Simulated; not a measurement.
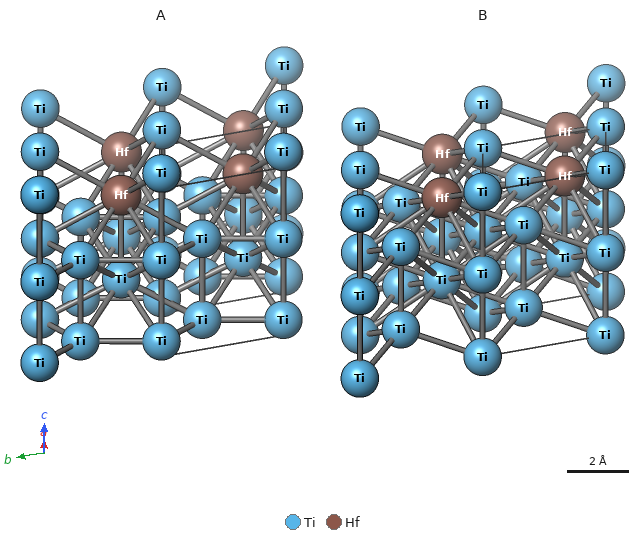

Two geometries of crystalline HfTi$_{5}$ (set up in P-3m1), drawn at one scale. One is the start of a relaxation, the other its converged end. The picture is a ball-and-stick view of the cell of the calculation, reduced to other axes, repeated 2 × 2 × 1 with one cell outlined, seen from a free direction. Lengths and directions refer to the drawn axes.

Level of theory: DFT PBE, scalar-relativistic, plane waves, PAW. Settings: plane-wave cutoff 420 eV; k-point mesh 12 × 12 × 6; occupations gaussian; smearing width 0.1 eV; no spin polarisation; cell and atoms relaxed; force threshold 0.015 eV/Å; at most 60 steps.

Which of the two is the end point?

Structure A is the relaxed one. Case: 1 of 6 Ti sites taken by Hf, cell and atoms relaxed. The largest moves relative to the cell, 0.53 Å, are those of Ti atoms. Hf stays in place. The volume changes by +0.3 %, with a = b 4.672 → 4.639 Å (−0.7 %), c 5.723 → 5.822 Å (+1.7 %). Among the contacts that change: Ti–Ti 3.304 → 3.025 Å, Hf–Ti 3.304 → 3.072 Å, Hf–Ti 2.861 → 3.072 Å, Ti–Ti 2.861 → 2.678 Å. The space group (tolerance 0.01 Å) goes from P-3m1 (No. 164) to P6/mmm (No. 191). Over 7 accepted moves (8 points after the start) the energy falls by 0.864 eV per cell of the calculation. The largest force component goes from 0.23 to 0.00078 eV/Å. Pressure: 0.42 GPa at the start and 0.01 GPa at the end. The SCF was repeated once at an unchanged geometry on a basis and grid sized afresh for the cell, which shifted the energy by less than 0.05 meV per cell of the calculation at most.

The PBE cell relaxation behind this (6 atoms in its input) took 4.8 min of wall time on one thread of Arm Neoverse V2, with a peak memory of 0.67 GiB. Launch command: `dft run input.yaml --threads 1 --pin off --max-ram 2560MiB --backend cpu --events-out ev --progress --plain --runs-dir out`. The host was shared, so the time is rough. The program was a development build.
